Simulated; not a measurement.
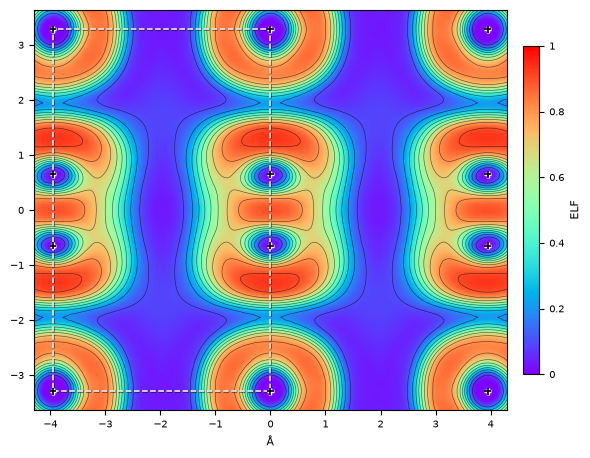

The electron localisation function on a plane through atoms (crosses mark nuclei in the plane).

All numbers below come from an electronic-structure code, DFT PBE, scalar-relativistic, plane waves, PAW.

Candidates:
A. LaC$_{2}$, a = 3.95 Å, b = 3.95 Å, c = 6.58 Å, α = 90.00°, β = 90.00°, γ = 90.00°. Space group I4/mmm; a generated structure, not necessarily the stable one; computed without spin polarisation.
B. WC, a = 2.92 Å, b = 2.92 Å, c = 2.85 Å, α = 90.00°, β = 90.00°, γ = 120.00°. Space group P-6m2.

> Which candidate gave the map?

Candidate A: LaC$_{2}$ on the (100) plane of the conventional cell, which holds La and C. C–C (1.29 Å): the ELF peaks at about 0.90 between the atoms. La–C (2.64 Å): the ELF is about 0.20 at the midpoint: no localised pair shows between them.

Timing: of two timed runs behind this (PBE single point; inputs of 2 to 3 atoms), the shorter took 2 s of wall time and the longer 7.3 s, on 2 threads of Arm Neoverse V1 or Intel Xeon Platinum 8488C (Sapphire Rapids). The hosts were shared, and the program was a development build.
